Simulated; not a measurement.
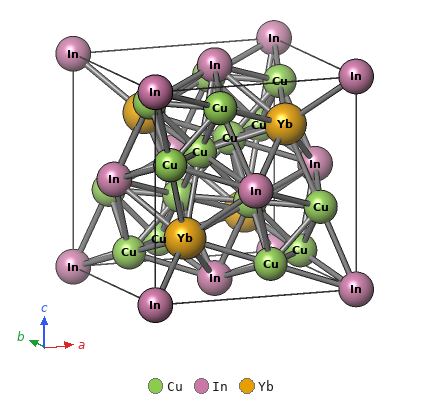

Ball-and-stick drawing of the structure, looking slightly off an axis. The conventional unit cell is outlined; an atom on or near a face, edge or corner is repeated at each equivalent position.

A stick is drawn for Cu–Cu up to 2.83 Å, Cu–In up to 3.32 Å, Cu–Yb up to 3.32 Å, In–Yb up to 3.40 Å (cut-off distances).

The composition is YbInCu4.

Describe the environment of the Cu atoms.

Answer. Each Cu has six Cu, three In and three Yb.

What kind of network do the bonds form?

Answer. The bonds build a three-dimensional framework.

Origin of the cell: a structure as deposited in the Crystallography Open Database. Earlier steps of the study may have refined or changed the cell and positions. A calculation with the program used it as input.

At this level of theory the cell isn't at rest (compressed, at 7 GPa), so its distances can differ from those at equilibrium, the more so the softer the solid.

Time and hardware: the run behind this (6 atoms in its input) took 29 s of wall time on 2 threads (processor not recorded). The program was a development build.
